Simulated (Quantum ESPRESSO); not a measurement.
# TaS2 (P6_3/mmc) in Quantum ESPRESSO: equation of state with PBE+D4

Aim: the equation of state of TaS2 with PBE+D4.

Everything below comes from runs of Quantum ESPRESSO 7.5. Logs are shortened: lines on timing, memory, paths and dates and some standing lists are left out, and cuts for length are marked.

## (1) The crystal as given

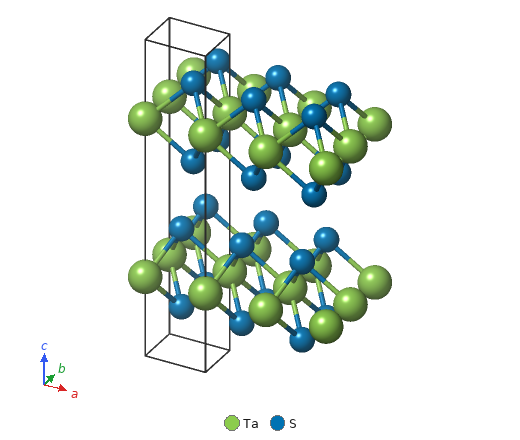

The structure, seen slightly off an axis (tantalum green, sulfur blue).

The cell is a database's computed one.

## (2) Equation of state, PBE+D4

run.py

```python
import numpy as np
from ase.calculators.espresso import Espresso, EspressoProfile
from ase import Atoms

atoms = Atoms(['Ta', 'Ta', 'S', 'S', 'S', 'S'],
              cell=[[3.3385202152, 0.0, 0.0], [-1.6692601076, 2.8912433174, 0.0], [0.0, 0.0, 12.55107349]],
              scaled_positions=[[0.0, 0.0, 0.75], [0.0, 0.0, 0.25], [0.3333333333, 0.6666666667, 0.37346722], [0.6666666667, 0.3333333333, 0.87346722], [0.6666666667, 0.3333333333, 0.62653278], [0.3333333333, 0.6666666667, 0.12653278]],
              pbc=True)

input_data = {
    'control': {'calculation': 'scf', 'prefix': 'pwscf', 'outdir': './tmp', 'tprnfor': True, 'tstress': True, 'disk_io': 'nowf'},
    'system': {'ecutwfc': 58.0, 'nbnd': 34, 'occupations': 'smearing', 'smearing': 'fd', 'degauss': 0.00367493},
    'electrons': {'conv_thr': 1.2e-09, 'electron_maxstep': 120, 'mixing_beta': 0.5},
}
pseudopotentials = {'Ta': 'Ta.upf', 'S': 'S.upf'}
profile = EspressoProfile(command='pw.x', pseudo_dir='pseudo')
dft = Espresso(profile=profile, input_data=input_data, pseudopotentials=pseudopotentials, kpts=(9, 9, 3), koffset=(0, 0, 0))
from ase.calculators.mixing import SumCalculator
from dftd4.ase import DFTD4
d4 = DFTD4(method='pbe')
atoms.calc = SumCalculator([dft, d4])

from ase.eos import EquationOfState
from ase.units import GPa
cell, v, e = atoms.cell.copy(), [], []
for x in [0.94, 0.96, 0.98, 1.0, 1.02, 1.04, 1.06]:
    atoms.set_cell(cell * x ** (1 / 3), scale_atoms=True)
    v.append(atoms.get_volume() / len(atoms))
    e.append(atoms.get_potential_energy() / len(atoms))
    print(f'V {v[-1]:.6f} A^3/atom  E {e[-1]:.8f} eV/atom')
v0, e0, b0 = EquationOfState(v, e, eos='birchmurnaghan').fit()
print(f'V0 {v0:.5f} A^3/atom  E0 {e0:.6f} eV/atom  B0 {b0 / GPa:.2f} GPa')
```

Potentials or basis: PseudoDojo 0.4.1 SR PBE standard.

Command:

```
$ OMP_NUM_THREADS=1 python run.py
```

The log of the run:

```text
V 18.979996 A^3/atom  E -792.08336839 eV/atom
V 19.383826 A^3/atom  E -792.09856151 eV/atom
V 19.787656 A^3/atom  E -792.10603738 eV/atom
V 20.191486 A^3/atom  E -792.10655843 eV/atom
V 20.595315 A^3/atom  E -792.10081805 eV/atom
V 20.999145 A^3/atom  E -792.08944499 eV/atom
V 21.402975 A^3/atom  E -792.07300144 eV/atom
V0 20.01979 A^3/atom  E0 -792.107138 eV/atom  B0 128.57 GPa
```

espresso.pwi:

```text
&CONTROL
   calculation      = 'scf'
   tstress          = .true.
   tprnfor          = .true.
   outdir           = './tmp'
   prefix           = 'pwscf'
   disk_io          = 'nowf'
   pseudo_dir       = 'pseudo'
/
&SYSTEM
   nbnd             = 34
   ecutwfc          = 58.0
   occupations      = 'smearing'
   degauss          = 0.00367493
   smearing         = 'fd'
   ntyp             = 2
   nat              = 6
   ibrav            = 0
/
&ELECTRONS
   electron_maxstep = 120
   conv_thr         = 1.2e-09
   mixing_beta      = 0.5
/
&IONS
/
&CELL
/
&FCP
/
&RISM
/
ATOMIC_SPECIES
Ta 180.94788 Ta.upf
S 32.06 S.upf

K_POINTS automatic
9 9 3  0 0 0

CELL_PARAMETERS angstrom
3.40399801933370 0.00000000000000 0.00000000000000
-1.70199900966685 2.94794875916359 0.00000000000000
0.00000000000000 0.00000000000000 12.79723546556756

ATOMIC_POSITIONS angstrom
Ta 0.0000000000 0.0000000000 9.5979265992  
Ta 0.0000000000 0.0000000000 3.1993088664  
S -0.0000000002 1.9652991729 4.7793479530  
S 1.7019990098 0.9826495863 11.1779656858  
S 1.7019990098 0.9826495863 8.0178875126  
S -0.0000000002 1.9652991729 1.6192697798
```

espresso.pwo:

```text
This program is part of the open-source Quantum ESPRESSO suite
     for quantum simulation of materials; please cite
         "P. Giannozzi et al., J. Phys.:Condens. Matter 21 395502 (2009);
         "P. Giannozzi et al., J. Phys.:Condens. Matter 29 465901 (2017);
         "P. Giannozzi et al., J. Chem. Phys. 152 154105 (2020);
     in publications or presentations arising from this work. More details at

Warning: card &CELL ignored
Warning: card &FCP ignored
Warning: card &RISM ignored

     Message from routine setup:
     using ibrav=0 with symmetry is DISCOURAGED, use correct ibrav instead

     G-vector sticks info
     --------------------
     sticks:   dense  smooth     PW     G-vecs:    dense   smooth      PW
     Sum         661     661    199                51765    51765    8325

     Using Slab Decomposition

     bravais-lattice index     =            0
     lattice parameter (alat)  =       6.4326  a.u.
     unit-cell volume          =     866.6066 (a.u.)^3
     number of atoms/cell      =            6
     number of atomic types    =            2
     number of electrons       =        50.00
     number of Kohn-Sham states=           34
     kinetic-energy cutoff     =      58.0000  Ry
     charge density cutoff     =     232.0000  Ry
     scf convergence threshold =      1.2E-09
     mixing beta               =       0.5000
     number of iterations used =            8  plain     mixing
     Exchange-correlation= PBE
                           (   1   4   3   4   0   0   0)

     celldm(1)=   6.432624  celldm(2)=   0.000000  celldm(3)=   0.000000
     celldm(4)=   0.000000  celldm(5)=   0.000000  celldm(6)=   0.000000

     crystal axes: (cart. coord. in units of alat)
               a(1) = (   1.000000   0.000000   0.000000 )
               a(2) = (  -0.500000   0.866025   0.000000 )
               a(3) = (   0.000000   0.000000   3.759472 )

     reciprocal axes: (cart. coord. in units 2 pi/alat)
               b(1) = (  1.000000  0.577350 -0.000000 )
               b(2) = (  0.000000  1.154701  0.000000 )
               b(3) = (  0.000000 -0.000000  0.265995 )

     PseudoPot. # 1 for Ta read from file:
     Ta.upf
[... 46 lines left out ...]
        k(    5) = (   0.0000000   0.2566001   0.0000000), wk =   0.0493827
        k(    6) = (   0.0000000   0.2566001   0.0886649), wk =   0.0987654
[... 16 lines left out ...]
        k(   23) = (   0.3333333   0.5773503   0.0000000), wk =   0.0164609
        k(   24) = (   0.3333333   0.5773503   0.0886649), wk =   0.0329218

     Dense  grid:    51765 G-vectors     FFT dimensions: (  32,  32, 120)

     Initial potential from superposition of free atoms

     starting charge      49.9980, renormalised to      50.0000
     Starting wfcs are   36 randomized atomic wfcs

     Self-consistent Calculation

     iteration #  1     ecut=    58.00 Ry     beta= 0.50
     Davidson diagonalization with overlap
     ethr =  1.00E-02,  avg # of iterations =  3.2

     Threshold (ethr) on eigenvalues was too large:
     Diagonalizing with lowered threshold

     Davidson diagonalization with overlap
     ethr =  6.59E-04,  avg # of iterations =  2.0

     total energy              =    -349.06387759 Ry
     estimated scf accuracy    <       0.33532101 Ry
[... 57 lines left out ...]
     iteration # 10     ecut=    58.00 Ry     beta= 0.50
     Davidson diagonalization with overlap
     ethr =  5.92E-11,  avg # of iterations =  2.0

     End of self-consistent calculation

          k = 0.0000 0.0000 0.0000 (  6449 PWs)   bands (ev):

   -60.0930 -60.0930 -26.5150 -26.5150 -26.4382 -26.4382 -26.4382 -26.4382
    -5.6718  -5.5229  -4.3137  -4.0459   2.4281   3.2140   5.7675   5.7675
     5.7892   5.7892   5.9530   6.8102   6.8102   6.8312   6.8312   7.6480
     8.9115   9.6362  11.1660  11.1660  11.2534  11.2534  11.2785  11.2785
    11.3174  11.3174
[... 179 lines left out ...]
   -60.0821 -60.0821 -26.6126 -26.6126 -26.5861 -26.5861 -26.4664 -26.4664
    -3.8668  -3.8668  -3.6143  -3.6143   3.4627   3.4627   3.5952   3.6825
     4.3811   4.3811   4.7786   4.7786   5.4311   5.5939   6.4301   6.4301
     8.8186   8.8186  10.3331  10.3456  12.1015  12.1015  12.7744  12.7744
    13.5027  13.5027

     the Fermi energy is     8.1853 ev

!    total energy              =    -349.16847286 Ry
     estimated scf accuracy    <          5.9E-10 Ry
     smearing contrib. (-TS)   =      -0.00293334 Ry
     internal energy E=F+TS    =    -349.16553952 Ry

     The total energy is F=E-TS. E is the sum of the following terms:
     one-electron contribution =    -150.03411822 Ry
     hartree contribution      =      90.76651931 Ry
     xc contribution           =     -84.39081357 Ry
     ewald contribution        =    -205.50712704 Ry

     convergence has been achieved in  10 iterations

     Forces acting on atoms (cartesian axes, Ry/au):

     atom    1 type  1   force =     0.00000000   -0.00000000    0.00000000
     atom    2 type  1   force =     0.00000000    0.00000000    0.00000000
     atom    3 type  2   force =    -0.00000000    0.00000000   -0.02450465
     atom    4 type  2   force =     0.00000000   -0.00000000   -0.02450465
     atom    5 type  2   force =    -0.00000000   -0.00000000    0.02450465
     atom    6 type  2   force =     0.00000000    0.00000000    0.02450465

     Total force =     0.049009     Total SCF correction =     0.000044

     Computing stress (Cartesian axis) and pressure

          total   stress  (Ry/bohr**3)                   (kbar)     P=      -52.61
  -0.00039306   0.00000000   0.00000000          -57.82        0.00        0.00
   0.00000000  -0.00039306   0.00000000            0.00      -57.82        0.00
   0.00000000   0.00000000  -0.00028680            0.00        0.00      -42.19

=------------------------------------------------------------------------------=
   JOB DONE.
=------------------------------------------------------------------------------=
```

Run time: 12 min. Hardware: 1 thread of Arm Neoverse V1, shared host; peak memory 0.21 GiB.

Results:

```
Equilibrium volume                        : 20.02 Å³/atom
Bulk modulus at fixed shape and positions : 129 GPa
Pressure derivative of the bulk modulus   : 4.2
```

Energy against volume, from the lowest point:
| volume (Å³/atom) | energy (meV/atom) |
| --- | --- |
| 18.980 | 23.19 |
| 19.384 | 8.00 |
| 19.788 | 0.52 |
| 20.191 | 0.00 |
| 20.595 | 5.74 |
| 20.999 | 17.11 |
| 21.403 | 33.56 |

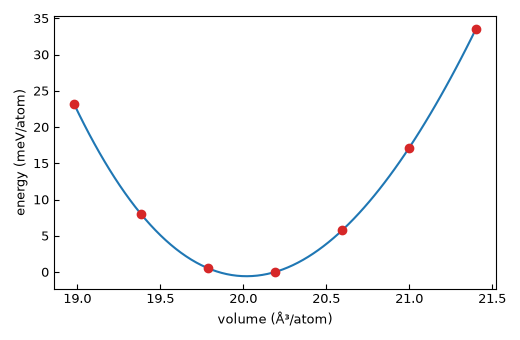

E(V) and its fit.

Caveat: the cell was scaled at fixed shape and fractional positions, which overstates the stiffness of a crystal with free parameters, most of all of layers and chains.
